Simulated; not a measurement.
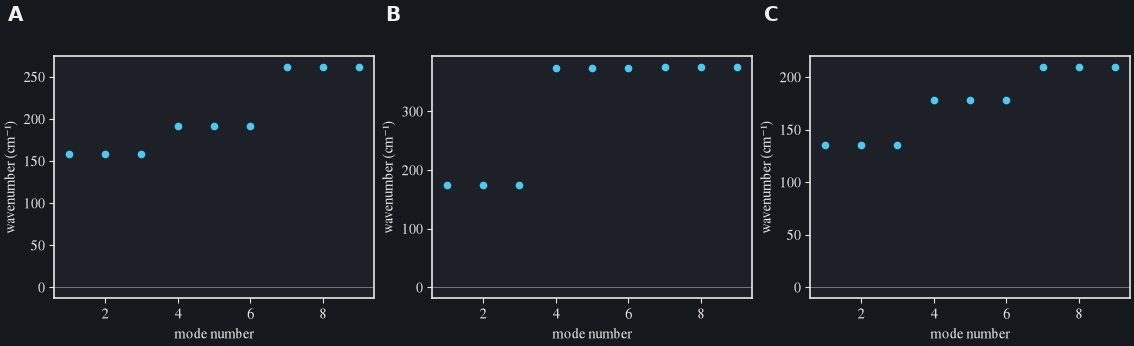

Each panel shows the zone-centre optical phonon frequencies (the three acoustic modes are left out) for one of these solids: Cu₃Pd, Pm-3m (No. 221), 12.0 Å³/atom; HfRh₃, Pm-3m (No. 221), 14.8 Å³/atom; Li₃Au, Fm-3m (No. 225), 15.0 Å³/atom.

Method: harmonic phonon frequencies at the zone centre with atoms at rest in the given cell, without the long-range term of polar modes, the three translations left out, imaginary frequencies are negative; plane waves with PAW datasets, Γ-centred k mesh. Level: PBEsol, no spin polarisation.

### Match the panels to the solids.

A is Cu₃Pd (modes from 158.7 to 261.7 cm⁻¹); B is Li₃Au (modes from 173.8 to 375.8 cm⁻¹); C is HfRh₃ (modes from 134.9 to 209.6 cm⁻¹).

For Cu₃Pd, limits of the calculation: metal sensitive to the k mesh.

For HfRh₃, limits of the calculation: metal sensitive to the k mesh.

For Li₃Au, limits of the calculation: metal sensitive to the k mesh.

Cost: 3 timed runs behind this (PBEsol phonon) needed 1.9 to 14 min of wall time each, on one thread of various Arm Neoverse processors. The hosts were shared, so the times are rough. The program was a development build.
